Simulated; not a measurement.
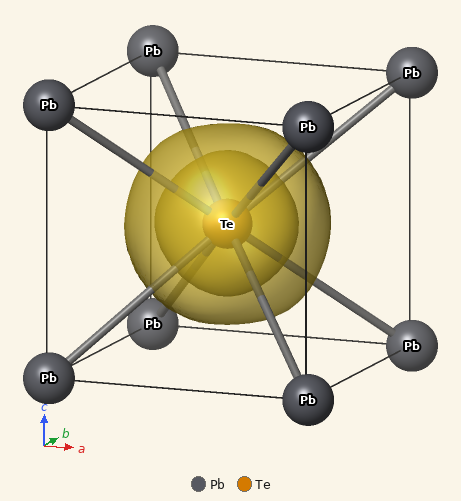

The picture shows: TePb. Isosurface of the ELF at 0.55 (yellow), seen slightly off an axis. Only the valence region is drawn (cores and ρ < 0.01 e/Å³ removed). Sticks mark near contacts.

Space group Pm (the run itself found P1); a structure from a database of computed crystals, not necessarily the ambient phase; changed on purpose from its base cell (atoms moved at random by about 0.1 A); computed pressure about −4 GPa in this cell.

Computed with Kohn-Sham DFT of a periodic cell, LDA, built-in PAW.

Input

```
crystal:
  lattice:
    - [4.002287, 0.0, 0.0]
    - [0.0, 4.002287, 0.0]
    - [0.0, 0.0, 4.002287]
  atoms:
    - { symbol: Pb, position_ang: [-0.03951458, 0.03419554, 0.002909663] }
    - { symbol: Te, position_ang: [1.962813597, 1.988564312, 2.026421945] }
hamiltonian:
  xc: lda
  pseudopotentials: { kind: paw }
kpoints:
  mp_grid: { grid: [5, 5, 5] }
scf:
  occupations: { method: methfessel_paxton, width: 0.1 }
  n_extra_bands: 6
output:
  forces: true
  stress: true
  eigenvalues: true
  dos: { projected: true, de: 0.05, nscf_kmesh: { grid: [8, 8, 8] } }
  write_density: true
  write_potential: true
  elf: true
  volumetric_format: npy
```

Command:

```sh
dft run input.yaml --threads 1 --pin off --max-ram 2560MiB --backend cpu --events-out ev --progress --plain --runs-dir out
```

Below, planes, directions and counts refer to the conventional cell (a = 4.00 Å, b = 4.00 Å, c = 4.00 Å, α = 90.00°, β = 90.00°, γ = 90.00°).

**Identify the bonds, lone pairs and shells in this picture.**

The surface consists of one region wrapped around Te (its valence shell), counted in one cell of 2 atoms. Any copies at cell faces, edges or corners count once. Along the contacts the grid gives the following. Te–Pb (3.43 Å): the ELF peaks at about 0.65 in the valence shell of Te, 1.3 Å from its nucleus, and drops to about 0.25 between the two atoms. Te–Pb (3.48 Å): the ELF peaks at about 0.65 in the valence shell of Te, 1.3 Å from its nucleus, and drops to about 0.20 between the two atoms.

**Metal or insulator at this level of theory?**

It is gapless in this calculation (a metal or semimetal).

Cost: the run behind this (2 atoms in its input) needed 66 s on one thread of Arm Neoverse N1, with a peak memory of 0.44 GiB. The host was shared, so the time is rough. The program was a development build.
